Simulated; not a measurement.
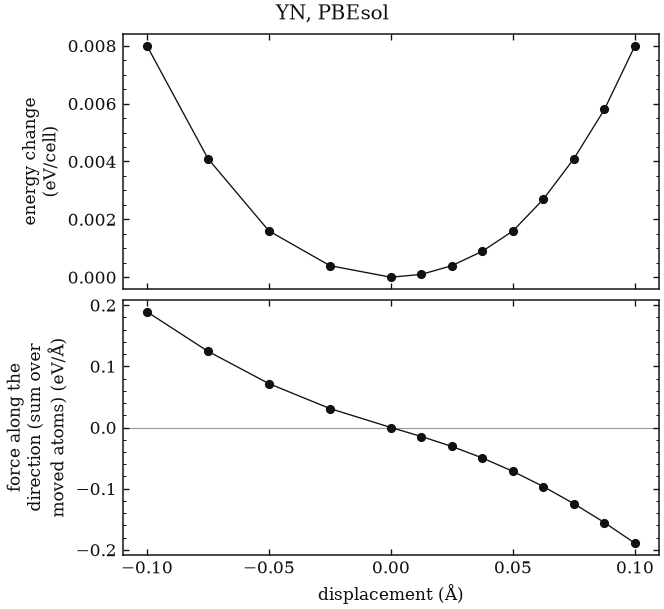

Plotted: energy change and force along the direction (sum over moved atoms) against displacement for YN, space group Fm-3m (No. 225).

Structure:
```
CELL_PARAMETERS angstrom
0.00000 2.43850 2.43850
2.43850 0.00000 2.43850
2.43850 2.43850 0.00000
ATOMIC_POSITIONS crystal
Y 0.00000 0.00000 0.00000
N 0.50000 0.50000 0.50000
```

Method: all atoms of one element of a crystal moved along a line, all else fixed, by plane-wave density functional theory with PAW datasets, free energies less that of the undisturbed cell; scalar-relativistic. Level: PBEsol, no spin polarisation.

- wave cutoff: 420 eV
- k mesh: 12×12×12
- occupations: Gaussian
- smearing width: 0.03 eV
- k shift: (0, 0, 0) (mesh steps)
- start: as given
- moved element: Y
- direction: (0.7071, −0.7071, 0) (Cartesian unit vector)

The points at displacement −0.075, −0.025, 0.05 and 0.1 follow from computed ones by symmetry.

Where is the energy change lowest, and are there other minima?

Answer. The lowest computed point is at displacement 0.0000 Å (0.0000 eV/cell), in a single well.

Read off the course of the force along the direction (sum over moved atoms).

Answer. It falls from 0.1892 eV/Å at displacement −0.1000 Å to −0.1892 eV/Å at 0.1000 Å, and changes sign near 0.000 Å.

What does the calculation give for the harmonic force constant k (E = k x²/2 near the start)?

Answer. 1.17 eV/Å².

Limits of the calculation: reference crystal is not relaxed.

Cost: 9 of the runs behind this (PBEsol single point; inputs of 2 atoms) took 1.6 to 9.3 s of wall time each (median 6.7 s), on one thread of Arm Neoverse V1 or Arm Neoverse V2. Launch command: `dft run input.yaml --threads 1 --pin off --max-ram 2560MiB --backend cpu --events-out ev --progress --plain --runs-dir out`. The hosts were shared, and the program was a development build.
